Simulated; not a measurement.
Here is a crystal structure:

```cif
data_structure
_symmetry_space_group_name_H-M 'F m -3 m'
_symmetry_Int_Tables_number 225
_cell_length_a 6.6372
_cell_length_b 6.6372
_cell_length_c 6.6372
_cell_angle_alpha 90.000
_cell_angle_beta 90.000
_cell_angle_gamma 90.000
_cell_volume 292.39
loop_
_atom_site_label
_atom_site_type_symbol
_atom_site_symmetry_multiplicity
_atom_site_Wyckoff_symbol
_atom_site_fract_x
_atom_site_fract_y
_atom_site_fract_z
_atom_site_occupancy
Ta1 Ta 8 c 0.25000 0.75000 0.75000 1
Ta2 Ta 4 b 0.50000 0.00000 0.00000 1
Mo1 Mo 4 a 0.00000 0.00000 0.00000 1
```

> Summarise the structure in words.

The material is Ta3Mo. The symmetry is that of Fm-3m (No. 225), on a face-centred cubic lattice. Type of structure: D0₃ (BiF₃ or Fe₃Al type). Content of the cell: 12 Ta, 4 Mo (Z = 4). Each Mo atom is coordinated by eight Ta in a cubic arrangement at 2.87 Å. Ta takes two kinds of site: 8c with four Ta and four Mo in a cubic arrangement (2.87 Å to Ta, 2.87 Å to Mo); 4b with eight Ta in a cubic arrangement at 2.87 Å. Not all metal-metal contacts are counted. The bonds build a three-dimensional framework.

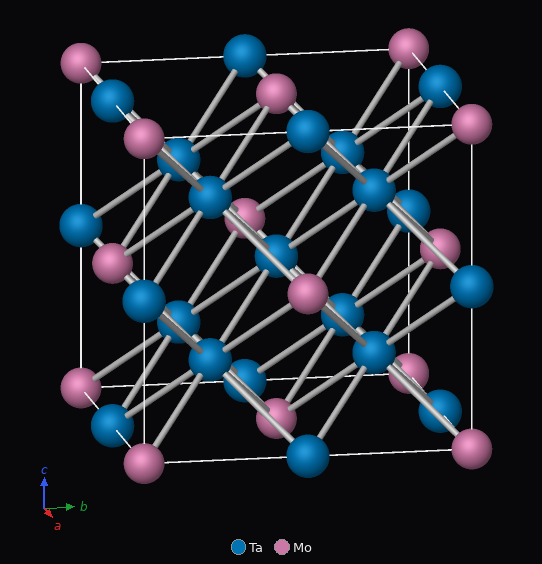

Structure drawing (ball-and-stick), viewed slightly off an axis. The conventional unit cell is drawn as a box. Colours: tantalum blue, molybdenum pink.

Starting structure: a structure listed in the Materials Project, with elements exchanged, so it need not be a known form of the compound. The cell was then strained or its atoms displaced on purpose. It was run through an electronic-structure code as a DFT input.

At this level of theory the cell isn't at rest (stretched, at -14 GPa), so its distances can differ from those at equilibrium, the more so the softer the solid.

Timing: the PBEsol single point behind this (4 atoms in its input) took 9 s of wall time on one thread (processor not recorded). Launch command: `dft run input.yaml --threads 1 --pin off --max-ram 1331MiB --backend cpu --events-out ev --progress --plain --runs-dir out`. The program was a development build.
